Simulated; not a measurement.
# InGaO3: from the listed structure to its properties

This session takes InGaO3 and sets out to relax cell and atoms and see whether it has a gap, which orbitals make up the states near it and how charge is shared.

Program: an electronic-structure code. Level of theory: DFT PBE, scalar-relativistic, plane waves, PAW. These are calculated values, not measurements.

**1. The system as given**

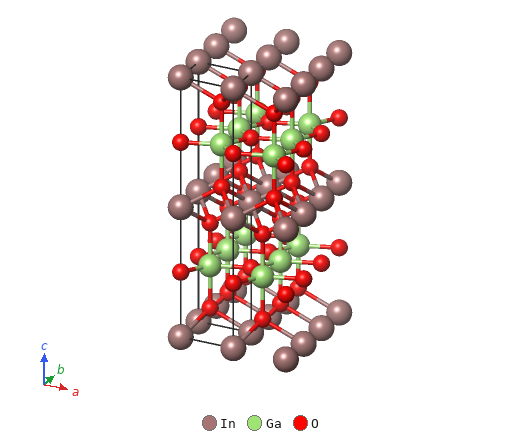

The starting structure, seen slightly off an axis (indium brown, gallium green, oxygen red). 2×3×1 cells are drawn. Atoms on the faces are drawn again on the opposite ones.

As a file:

```cif
data_structure
_symmetry_space_group_name_H-M 'P6_3/mmc'
_symmetry_Int_Tables_number 194
_cell_length_a 3.3100
_cell_length_b 3.3100
_cell_length_c 12.0390
_cell_angle_alpha 90.000
_cell_angle_beta 90.000
_cell_angle_gamma 120.000
_cell_volume 114.23
loop_
_atom_site_label
_atom_site_type_symbol
_atom_site_symmetry_multiplicity
_atom_site_Wyckoff_symbol
_atom_site_fract_x
_atom_site_fract_y
_atom_site_fract_z
_atom_site_occupancy
In1 In 2 a 0.00000 0.00000 0.00000 1
Ga1 Ga 2 c 0.33333 0.66667 0.25000 1
O1 O 4 f 0.33333 0.66667 0.08610 1
O2 O 2 b 0.00000 0.00000 0.25000 1
```

The structure comes from the Crystallography Open Database.

**2. Probe: one point at the start**

input.yaml

```yaml
crystal:
  lattice:
    - [3.31, 0.0, 0.0]
    - [-1.655, 2.8665440865, 0.0]
    - [0.0, 0.0, 12.039]
  atoms:
    - { symbol: In, position: [0.0, 0.0, 0.0] }
    - { symbol: In, position: [0.0, 0.0, 0.5] }
    - { symbol: Ga, position: [0.3333333333, 0.6666666667, 0.25] }
    - { symbol: Ga, position: [0.6666666667, 0.3333333333, 0.75] }
    - { symbol: O, position: [0.3333333333, 0.6666666667, 0.0861] }
    - { symbol: O, position: [0.6666666667, 0.3333333333, 0.5861] }
    - { symbol: O, position: [0.3333333333, 0.6666666667, 0.4139] }
    - { symbol: O, position: [0.6666666667, 0.3333333333, 0.9139] }
    - { symbol: O, position: [0.0, 0.0, 0.25] }
    - { symbol: O, position: [0.0, 0.0, 0.75] }
basis:
  ecutwfc: 420
kpoints:
  mp_grid: { grid: [6, 6, 2] }
hamiltonian:
  xc: pbe
scf:
  occupations: { method: gaussian, width: 0.1 }
output:
  forces: true
  stress: true
  eigenvalues: true
```

Started as:

```bash
$ dft run input.yaml --threads 2 --pin off --max-ram 5120MiB --backend cpu --events-out ev --progress --plain --runs-dir out
```

The log of the run (excerpt; [...] marks lines left out):

```text
[...]
SCF converged after 7 iterations
Free energy (F): -22168.253023 eV
[...]
E sigma→0 (E₀):  -22168.253023 eV
Fermi energy:    9.807007 eV
[...]
--- Forces (eV/Å), atoms counted from 1 ---
  atom   1  In     0.00000000    -0.00000000    -0.00000000
  atom   2  In     0.00000000    -0.00000000     0.00000000
  atom   3  Ga     0.00000000     0.00000000    -0.00000000
  atom   4  Ga     0.00000000    -0.00000000     0.00000000
  atom   5  O      0.00000000     0.00000000     0.41880369
  atom   6  O      0.00000000    -0.00000000     0.41880369
  atom   7  O     -0.00000000     0.00000000    -0.41880369
  atom   8  O      0.00000000    -0.00000000    -0.41880369
[...]
--- Stress (GPa, compression-positive) ---
        9.791198      -0.000000       0.000000
        0.000000       9.791198       0.000000
        0.000000       0.000000       7.492753
  P = ⅓ Tr σ = 9.0250 GPa (90.250 kbar)
--- Band table (eV; the first three rows and the last of 14) ---
[...]
```

Run time: 2.4 s. Hardware: 2 threads of Arm Neoverse V2, shared host; peak memory 0.43 GiB.

Read-out: pressure 9.0 GPa, largest force 0.42 eV/Å, gap on this mesh 1.75 eV. Stress or forces are large, so a loose relaxation on a coarse mesh comes first.

[end of part 1 of 4]
